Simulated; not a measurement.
Band-structure calculation, with input and output: MgZn2O3 (part 2 of 2)

MgZn2O3 (P-3m1, 6 atoms in the cell); DFT, PBE0, plane waves, PAW, no spin polarisation; cutoff 420 eV, 6×6×2 k-mesh, fixed occupations. The structure derives from a Materials Project entry. The geometry comes from this level: r2SCAN.

Geometry of the input (Å; fractional positions):
```
3.0057  0.0000  0.0000
-1.5029  2.6030  0.0000
0.0000  0.0000  7.3429
Mg 0.0000  0.0000  0.0000
Zn 0.3333  0.6667  0.6683
Zn 0.6667  0.3333  0.3317
O  0.3333  0.6667  0.1614
O  0.6667  0.3333  0.8386
O  0.0000  0.0000  0.5000
```

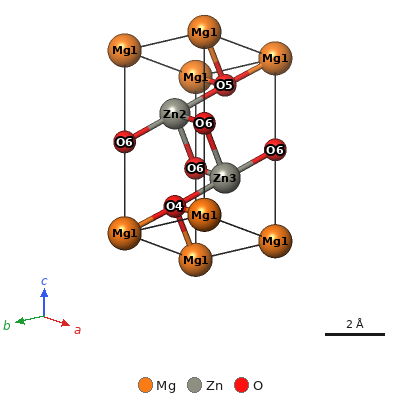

Figure 1. The input geometry (ball-and-stick view of the cell of the calculation, seen at an oblique angle; atoms are numbered from 1 in the order of the input). An atom can appear more than once, as a periodic image.

Log, continued:
```
SCF iter   1: F=—  HF=-10267.814610 eV  |F-HF|=—  |Δ(HF+E_count)|=         —  Δρ=1.15e-4  dr2=5.12e-6  ethr=1.56e-6  ⟨swp⟩=3.2  Hψ=997  notcnv=0
preconditioner: auto → none  [insulator: Δε(μ)=4.476 eV  Ē_g=17.236 eV  n_scr=24 (ndim 8)  ℏωp=32.5 eV  f_vac=0.000]
SCF iter   2: F=—  HF=-10267.814612 eV  |F-HF|=—  |Δ(HF+E_count)|=   1.85e-6  Δρ=2.37e-5  dr2=5.76e-7  ethr=8.76e-9  ⟨swp⟩=4.0  Hψ=1639  notcnv=0
SCF iter   3: F=—  HF=-10267.814614 eV  |F-HF|=—  |Δ(HF+E_count)|=   1.93e-6  Δρ=2.05e-5  dr2=1.85e-7  ethr=3.37e-10  ⟨swp⟩=4.7  Hψ=1652  notcnv=0
SCF iter   4: F=—  HF=-10267.814614 eV  |F-HF|=—  |Δ(HF+E_count)|=   2.76e-8  Δρ=7.40e-6  dr2=2.18e-8  ethr=2.69e-10  ⟨swp⟩=3.0  Hψ=1028  notcnv=0
SCF iter   5: F=—  HF=-10267.814614 eV  |F-HF|=—  |Δ(HF+E_count)|=   4.80e-8  Δρ=3.27e-6  dr2=6.15e-9  ethr=2.84e-11  ⟨swp⟩=4.2  Hψ=1341  notcnv=0  defer=12
SCF iter   6: F=-10267.814614 eV  HF=-10267.814614 eV  |F-HF|=7.37e-10  |Δ(HF+E_count)|=   3.07e-9  Δρ=8.48e-7  dr2=3.51e-10  ethr=1.08e-11  ⟨swp⟩=3.1  Hψ=1200  notcnv=0
SCF 3 converged in 6 iterations: F = -10267.814614 eV  dr2 = 3.51e-10
  Residual-converged pass: ⟨swp⟩=3.2  Hψ=1095  notcnv=0  max |occ|·‖R‖ = 7.3e-7 eV (tolerance 7.7e-7 eV)  dr2=3.46e-10  dr2_onsite=1.06e-9  max |Δocc| = 0.0e0
hybrid outer 2: dexx = +2.130e-6 eV, tail = 5.95e-8 eV, Δε = 4.80e-3 eV (about 1.33e-4 eV left of the loop's levels), ΔF = 6.67e-3 eV/Å (tail 9.75e-4)
the search or the solves at the SCF's close seem to have found levels that the self-consistency loop had missed (the run counts 1). By its estimate they hold under 1e-12 electrons; where the run keeps them, the occupations were computed again with them
NSCF: frozen V_eff on 6 k-points
hybrid SCF converged: 2 outer / 13 inner (+3 warm-up), last move |dexx| = 2.13e-6 eV, tail = 5.95e-8 eV
Stability not checked: this state was not tested for a lower state beside it, because the functional holds exact exchange (a hybrid, or Hartree-Fock), whose exchange loop this test does not read (fock_operator; see scf.lower_state_search)
Free energy (F): -10267.814614 eV
Frozen-core exchange: fock
Harris-Foulkes:  -10267.814614 eV  (|F-HF|=7.37e-10)
Internal energy: -10267.814614 eV  (E = F + TS)
E sigma→0 (E₀):  -10267.814614 eV
Fermi energy:    7.904772 eV
--- Per-component energies (eV) ---
  E_band       = -271.918723
  E_kinetic    = 871.834533
  E_local      = -5039.182108  (includes V_loc(G=0)·N_el)
  E_nonlocal   = 1487.075190
  E_hartree    = 1976.260340
  E_xc         = -404.104663
  E_vxc        = -328.065463  (∫ρ·V_xc dr)
  E_exx        = -216.134417  (= α·E_x^exact, valence–valence)
  E_paw        = -4347.932146  (= ΣΔE_a)
  E_vpaw       = -783.839971  (= ΣTr[D̂ρ^β])
  E_aug_tail   = 0.006639  (compensation charges beyond the density's cutoff)
  E_ewald      = -4596.688204
  E_core_change = 1.050222  (= ΣΔE_core)
  E_smearing   = -0.000000  (= −TS)
  E_closure    = 0.000000  (closes the sum)
  Σ components = -10267.814614   (vs F -10267.814614, Δ=0.00e0)
--- Forces (eV/Å), atoms counted from 1 ---
  atom   1  Mg    -0.00000000     0.00000000     0.00000000
  atom   2  Zn     0.00000000     0.00000000     0.02868299
  atom   3  Zn    -0.00000000     0.00000000    -0.02868299
  atom   4  O      0.00000000    -0.00000000     0.00584218
  atom   5  O      0.00000000     0.00000000    -0.00584218
  atom   6  O      0.00000000    -0.00000000     0.00000000
  max |Σ_I F_I| component: 3.42e-30 eV/Å
--- Stress (GPa, compression-positive) ---
        0.364111       0.000000       0.000000
        0.000000       0.364111       0.000000
        0.000000       0.000000       0.404720
  P = ⅓ Tr σ = 0.3776 GPa (3.776 kbar)
--- Band table (eV; the first three rows and the last of 14) ---
  k-point 0: bands = ["-69.3988", "-34.3230", "-34.2797", "-34.2797", "-11.8567", "-10.8910", "-10.7324", "0.8672", "1.3835", "1.3835", "1.5739", "1.8544", "1.8544", "2.1558", "2.1558", "2.3452", "2.3452", "3.5706", "3.8758", "7.0073", "7.0073", "7.0240", "7.0240", "7.0365", "7.9048", "7.9048", "12.3800", "16.2802", "16.2998", "21.5128", "22.4048"]
  k-point 1: bands = ["-69.3988", "-34.3230", "-34.2797", "-34.2797", "-11.6201", "-11.4493", "-10.3955", "0.4769", "1.3734", "1.3734", "1.8543", "1.8676", "1.8676", "2.1579", "2.1579", "2.3438", "2.3438", "3.4290", "5.3320", "5.4122", "6.7379", "6.7379", "7.4015", "7.4015", "7.7906", "7.7906", "13.7189", "14.7585", "16.6695", "21.6800", "23.7145"]
  k-point 2: bands = ["-69.3975", "-34.3199", "-34.2947", "-34.2830", "-11.5798", "-10.7515", "-10.5866", "1.0453", "1.1935", "1.4547", "1.7090", "1.8248", "1.9039", "2.0328", "2.1365", "2.3318", "2.3570", "3.7917", "3.8935", "5.7008", "5.9584", "6.5636", "6.7271", "7.0709", "7.3866", "7.7445", "14.0055", "17.0960", "17.7075", "21.3075", "22.0987"]
  k-point 13: bands = ["-69.3929", "-34.3209", "-34.3209", "-34.3089", "-10.3928", "-10.1602", "-10.1602", "1.2106", "1.2106", "1.4268", "1.5558", "1.5677", "1.9008", "1.9008", "2.3019", "2.3019", "2.4961", "3.5623", "3.5623", "4.1344", "4.7835", "4.7835", "5.5358", "6.4156", "6.4156", "6.9200", "18.6100", "18.6100", "19.6915", "20.1243", "20.1243"]
```

File bands.tsv:
```
# k_distance	band_0	band_1	band_2	band_3	band_4	band_5	band_6	band_7	band_8	band_9	band_10	band_11	band_12	band_13	band_14	band_15	band_16	band_17	band_18	band_19	band_20	band_21	band_22	band_23	band_24	band_25	band_26	band_27	band_28	band_29	band_30
# fermi_ev = 7.904772
# lock_threshold_ev = 1e-6
# [0, 0, 0] at k_distance = 0.000000
# [0.5, 0, 0] at k_distance = 1.206904
# [0.3333333333, 0.3333333333, 0] at k_distance = 1.903710
# [0, 0, 0.5] at k_distance = 3.361518
# [0.5, 0, 0.5] at k_distance = 4.568422
# [0.3333333333, 0.3333333333, 0.5] at k_distance = 5.265228
# levels_relative_to = fermi_ev
# free_energy_ev = -10267.814614
# largest_residual_norms_ev = 2.024e-4 2.458e-4 2.804e-4 3.307e-4 4.171e-4 5.810e-4 5.807e-4 1.461e-3 1.461e-3 1.361e-3 1.785e-3 2.137e-3 1.672e-3 2.519e-3 2.552e-3 2.542e-3 1.633e-3 2.891e-3 1.472e-3 1.534e-3 1.535e-3 1.642e-3 1.215e-3 1.425e-3 1.382e-3 1.384e-3 5.624e-4 7.714e-4 1.942e-3 1.252e-3 2.174e-3
0.000000	-77.303579	-42.227782	-42.184457	-42.184457	-19.761515	-18.795770	-18.637132	-7.037535	-6.521267	-6.521267	-6.330823	-6.050333	-6.050333	-5.748976	-5.748976	-5.559542	-5.559542	-4.334174	-4.029019	-0.897459	-0.897459	-0.880731	-0.880731	-0.868318	0.000000	0.000000	4.475234	8.375471	8.394990	13.608077	14.500008
1.206904	-77.298353	-42.244553	-42.215113	-42.197808	-18.412101	-18.238456	-18.100788	-7.293699	-6.634211	-6.549930	-6.520634	-5.984811	-5.912855	-5.533118	-5.513327	-5.428347	-5.399206	-5.379782	-4.555016	-4.094777	-2.436001	-2.415010	-1.758697	-1.209265	-0.856931	-0.386075	8.284794	9.729350	10.325636	12.219792	12.838236
1.903710	-77.297704	-42.225673	-42.225673	-42.213708	-18.297710	-18.065155	-18.065155	-6.701529	-6.701529	-6.497371	-6.434611	-6.221813	-5.937940	-5.937940	-5.622632	-5.622632	-5.419195	-4.129222	-4.129222	-3.654789	-3.654789	-3.365282	-3.077632	-1.145166	-1.145166	-0.628447	10.506506	10.506506	11.394830	12.278547	12.278547
3.361518	-77.303583	-42.227781	-42.184458	-42.184458	-19.524878	-19.354079	-18.300307	-7.427880	-6.531412	-6.531412	-6.050470	-6.037137	-6.037137	-5.746835	-5.746835	-5.560984	-5.560984	-4.475773	-2.572735	-2.492573	-1.166871	-1.166871	-0.503313	-0.503313	-0.114189	-0.114189	5.814127	6.853778	8.764737	13.775227	15.809718
4.568422	-77.298350	-42.244550	-42.215113	-42.197808	-18.413168	-18.228738	-18.109378	-7.454873	-6.587310	-6.507321	-6.361255	-6.252165	-5.936986	-5.574165	-5.448817	-5.428266	-5.379877	-5.028612	-4.330751	-4.035519	-2.978373	-2.319464	-2.207166	-1.615210	-0.187839	-0.152653	8.601085	8.864569	10.407327	12.427822	13.554352
5.265228	-77.297703	-42.225675	-42.225675	-42.213707	-18.297602	-18.065018	-18.065018	-6.694219	-6.694219	-6.477926	-6.349007	-6.337066	-6.004003	-6.004003	-5.602917	-5.602917	-5.408718	-4.342460	-4.342460	-3.770395	-3.121259	-3.121259	-2.369019	-1.489155	-1.489155	-0.984795	10.705220	10.705220	11.786688	12.219573	12.219573
```

File rho_z.tsv:
```
# z_ang	rho[e/angstrom^3]
# format = dft-planar-average/11
# lattice	3.005706199	0.000000000	0.000000000
# lattice	-1.502853100	2.603017925	0.000000000
# lattice	0.000000000	0.000000000	7.342905598
# sites	6
# site	12	0.000000000	0.000000000	0.000000000
# site	30	0.000000000	1.735345283	4.907189163
# site	30	1.502853100	0.867672642	2.435716435
# site	8	0.000000000	1.735345283	1.184940545
# site	8	1.502853100	0.867672642	6.157965053
# site	8	0.000000000	0.000000000	3.671452799
0.000000	1.730565e0
0.146858	1.489267e0
0.293716	9.682636e-1
0.440574	5.488199e-1
0.587432	4.192663e-1
0.734291	5.183834e-1
0.881149	7.091695e-1
1.028007	8.769496e-1
1.174865	9.483563e-1
1.321723	8.999531e-1
1.468581	7.562995e-1
1.615439	5.878075e-1
1.762297	4.826745e-1
1.909155	5.091203e-1
2.056014	7.631528e-1
2.202872	1.329481e0
2.349730	1.944191e0
2.496588	2.008353e0
2.643446	1.448178e0
2.790304	8.413323e-1
2.937162	5.384518e-1
3.084020	4.862750e-1
3.230878	5.791513e-1
3.377737	7.437281e-1
3.524595	8.917086e-1
3.671453	9.493492e-1
3.818311	8.917086e-1
3.965169	7.437281e-1
4.112027	5.791513e-1
4.258885	4.862750e-1
4.405743	5.384518e-1
4.552601	8.413323e-1
4.699460	1.448178e0
4.846318	2.008353e0
4.993176	1.944191e0
5.140034	1.329481e0
5.286892	7.631528e-1
5.433750	5.091203e-1
5.580608	4.826745e-1
5.727466	5.878075e-1
5.874324	7.562995e-1
6.021183	8.999531e-1
6.168041	9.483563e-1
6.314899	8.769496e-1
6.461757	7.091695e-1
6.608615	5.183834e-1
6.755473	4.192663e-1
6.902331	5.488199e-1
7.049189	9.682636e-1
7.196047	1.489267e0
```

File v_z.tsv:
```
# z_ang	v_es[eV]	v_tot[eV]
# format = dft-planar-average/11
# xc	pbe0
# density_cutoff_ev	1680
# datasets	Mg=:simpson_from_first_knot:soft:fock:shift=0	Zn=:simpson_from_first_knot:soft:fock:shift=0	O=:simpson_from_first_knot:soft:fock:shift=0
# lattice	3.005706199	0.000000000	0.000000000
# lattice	-1.502853100	2.603017925	0.000000000
# lattice	0.000000000	0.000000000	7.342905598
# sites	6
# site	12	0.000000000	0.000000000	0.000000000
# site	30	0.000000000	1.735345283	4.907189163
# site	30	1.502853100	0.867672642	2.435716435
# site	8	0.000000000	1.735345283	1.184940545
# site	8	1.502853100	0.867672642	6.157965053
# site	8	0.000000000	0.000000000	3.671452799
0.000000	-1.480552e0	-9.093448e0
0.146858	-6.026706e-1	-8.258751e0
0.293716	1.671634e0	-6.125380e0
0.440574	4.528766e0	-3.459639e0
0.587432	6.164843e0	-2.060496e0
0.734291	6.177899e0	-2.394109e0
0.881149	5.564928e0	-3.416825e0
1.028007	4.875487e0	-4.497598e0
1.174865	4.654422e0	-4.907438e0
1.321723	5.051072e0	-4.481989e0
1.468581	5.877448e0	-3.505898e0
1.615439	6.232024e0	-2.909535e0
1.762297	6.081463e0	-2.910860e0
1.909155	5.140211e0	-3.965994e0
2.056014	3.333690e0	-6.062839e0
2.202872	1.791894e0	-7.881667e0
2.349730	9.067601e-1	-8.927802e0
2.496588	8.292545e-1	-9.018480e0
2.643446	1.572595e0	-8.145226e0
2.790304	3.002189e0	-6.458602e0
2.937162	4.786676e0	-4.388427e0
3.084020	5.805757e0	-3.218232e0
3.230878	6.046923e0	-3.087343e0
3.377737	5.880452e0	-3.494109e0
3.524595	5.198409e0	-4.362169e0
3.671453	4.860299e0	-4.771502e0
3.818311	5.198409e0	-4.362169e0
3.965169	5.880452e0	-3.494109e0
4.112027	6.046923e0	-3.087343e0
4.258885	5.805757e0	-3.218232e0
4.405743	4.786676e0	-4.388427e0
4.552601	3.002189e0	-6.458602e0
4.699460	1.572595e0	-8.145226e0
4.846318	8.292545e-1	-9.018480e0
4.993176	9.067601e-1	-8.927802e0
5.140034	1.791894e0	-7.881667e0
5.286892	3.333690e0	-6.062839e0
5.433750	5.140211e0	-3.965994e0
5.580608	6.081463e0	-2.910860e0
5.727466	6.232024e0	-2.909535e0
5.874324	5.877448e0	-3.505898e0
6.021183	5.051072e0	-4.481989e0
6.168041	4.654422e0	-4.907438e0
6.314899	4.875487e0	-4.497598e0
6.461757	5.564928e0	-3.416825e0
6.608615	6.177899e0	-2.394109e0
6.755473	6.164843e0	-2.060496e0
6.902331	4.528766e0	-3.459639e0
7.049189	1.671634e0	-6.125380e0
7.196047	-6.026706e-1	-8.258751e0
```

Key numbers:

- outcome: converged
- space group (tolerance 0.01 Å): P-3m1 (164)
- electrons treated: 52
- free energy: −10267.8146 eV
- Fermi energy: 7.905 eV
- gap on the k-point mesh: 4.48 eV
- pressure: 0.38 GPa
- largest force (length of the vector): 0.029 eV/Å
- hardware: 4 threads of Intel Xeon (Granite Rapids), 32 GiB of memory available, shared host
- wall time: 21 s (CPU time 70 s)
- peak memory: 1.1 GiB

Warnings of the run: the exchange loop's threshold is looser than advised for the stress; the SCF threshold is looser than advised for the printed stress.
